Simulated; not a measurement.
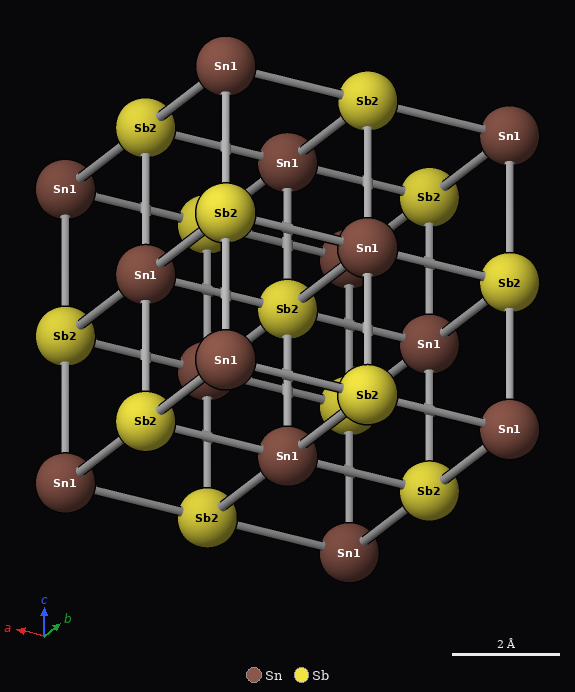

Reference structure: a symmetric starting cell of SnSb. A ball-and-stick model of the conventional cell (4 times the calculation's cell), seen from a free direction. Lengths and directions refer to the drawn axes.

Method: DFT PBE, scalar-relativistic, plane waves, PAW. Set-up: plane-wave cutoff 420 eV; k-point mesh 12 × 12 × 12; occupations gaussian; smearing width 0.1 eV; no spin polarisation.

The variant: All lengths are scaled by −2.2 % (volume −6.4 %), the atoms keeping their fractional coordinates. No relaxation follows. The starting cell wasn't computed here and needn't be at equilibrium, so the pressure needn't be due to the change alone.

The input:
```yaml
crystal:
  lattice:
    - [0.0, 2.9983056, 2.9983056]
    - [2.9983056, 0.0, 2.9983056]
    - [2.9983056, 2.9983056, 0.0]
  atoms:
    - { symbol: Sn, position: [0.0, 0.0, 0.0] }
    - { symbol: Sb, position: [0.5, 0.5, 0.5] }
basis:
  ecutwfc: 420
kpoints:
  mp_grid: { grid: [12, 12, 12] }
hamiltonian:
  xc: pbe
scf:
  occupations: { method: gaussian, width: 0.1 }
output:
  forces: true
  stress: true
  eigenvalues: true
```

**What is the effect?**

The pressure is 6.1 GPa (not all of it need come from the change, since the unchanged cell can be under pressure at this level too). All forces vanish by symmetry. Near-neighbour distances before and after: Sb–Sn 3.065 → 2.998 Å. The space group stays Fm-3m (No. 225).

Drawn alike, the variant:

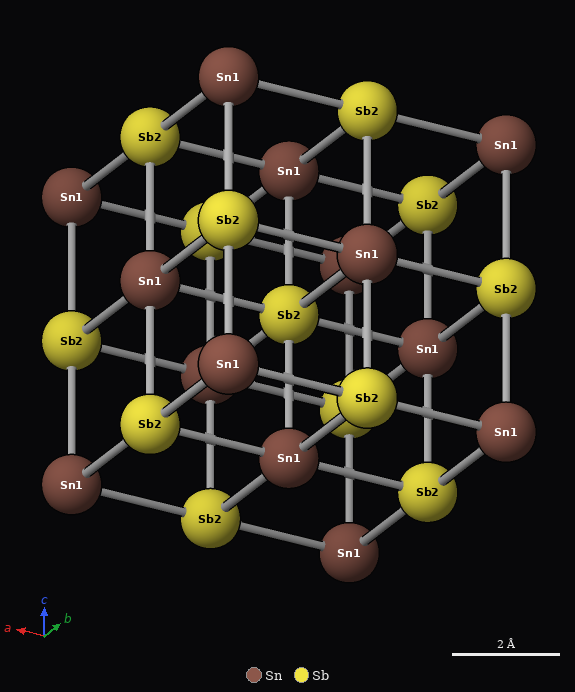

Timing: the PBE single point behind this (2 atoms in its input) needed 3.2 s of wall time on one thread (processor not recorded). The program was a development build.
